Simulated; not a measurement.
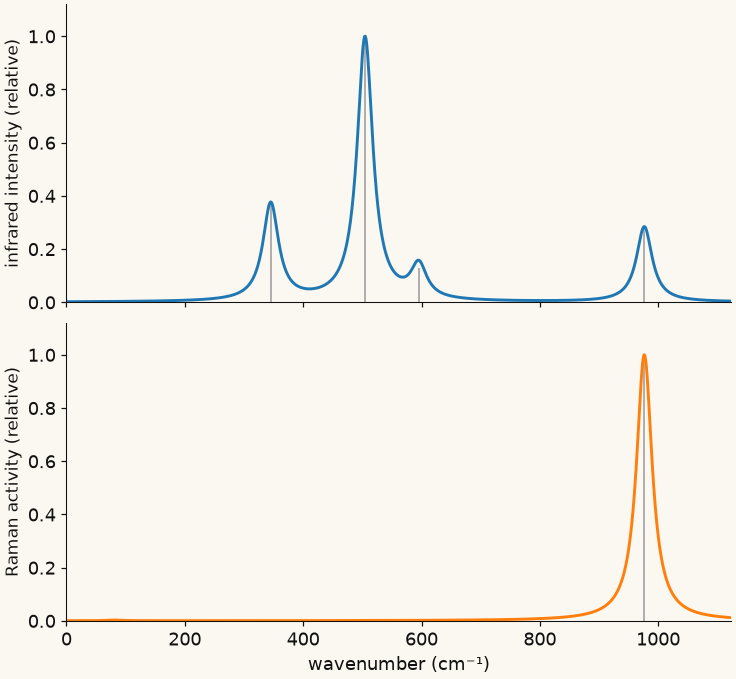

The plot gives the computed infrared and Raman spectrum of the zone-centre phonons for BaH₂, space group P6_3/mmc (No. 194). Lines are broadened by Lorentzians of 32 cm⁻¹ full width; each panel is scaled to its strongest line. These are zero-field (TO) frequencies; inactive modes don't show.

The given structure:
```yaml
crystal:
  lattice:
    - [4.34754, 0.00000, 0.00000]
    - [-2.17377, 3.76508, 0.00000]
    - [0.00000, 0.00000, 5.68013]
  atoms:
    - { symbol: Ba, position: [0.66667, 0.33333, 0.75000] }
    - { symbol: Ba, position: [0.33333, 0.66667, 0.25000] }
    - { symbol: H, position: [0.33333, 0.66667, 0.75000] }
    - { symbol: H, position: [0.66667, 0.33333, 0.25000] }
    - { symbol: H, position: [0.00000, 0.00000, 0.50000] }
    - { symbol: H, position: [0.00000, 0.00000, 0.00000] }
```

Computed with an electronic-structure code: static Raman activity and infrared intensity of zone-centre phonons of an insulator with atoms at rest in the given cell, summed over the level, zero field, imaginary frequencies are negative; plane waves with PAW datasets. Level: LDA, no spin polarisation.

- wave cutoff: 420 eV
- k mesh: 6×6×6
- occupations: fixed
- pressure: 0 GPa

Which are the strongest infrared lines?

Answer. The strongest infrared line is at 504.5 cm⁻¹, followed by 345.2 (37 % of it), 976.5 (28 % of it) and 595.4 (13 % of it).

Which are the strongest Raman lines?

Answer. The strongest Raman line is at 976.5 cm⁻¹, and no other reaches 6 % of it.

Caveats: response not fully shown to be converged on the k mesh.

The computed values:

| frequency (cm⁻¹) | degeneracy | infrared ((D/Å)²/amu) | Raman (Å⁴/amu) |
| --- | --- | --- | --- |
| 81.4 | 2 | 0 | 0.73 |
| 111.4 | 1 | 0 | 0 |
| 345.2 | 1 | 75.8 | 0 |
| 461.9 | 1 | 0 | 0 |
| 504.5 | 2 | 205 | 0 |
| 516.5 | 2 | 0 | 0 |
| 595.4 | 1 | 26.1 | 0 |
| 754.8 | 1 | 0 | 0 |
| 976.5 | 2 | 58.5 | 0 |
| 976.5 | 2 | 0 | 291 |

Timing: the LDA phonon run behind this took 17 min of wall time on 2 threads of Intel Xeon at 2.5 GHz (Skylake/Cascade Lake), with a peak memory of 1.9 GiB. Launch command: `dft run input.yaml --threads 2 --pin off --max-ram 6144MiB --backend cpu --events-out ev --progress --plain --runs-dir out`. The host was shared, and the program was a development build.
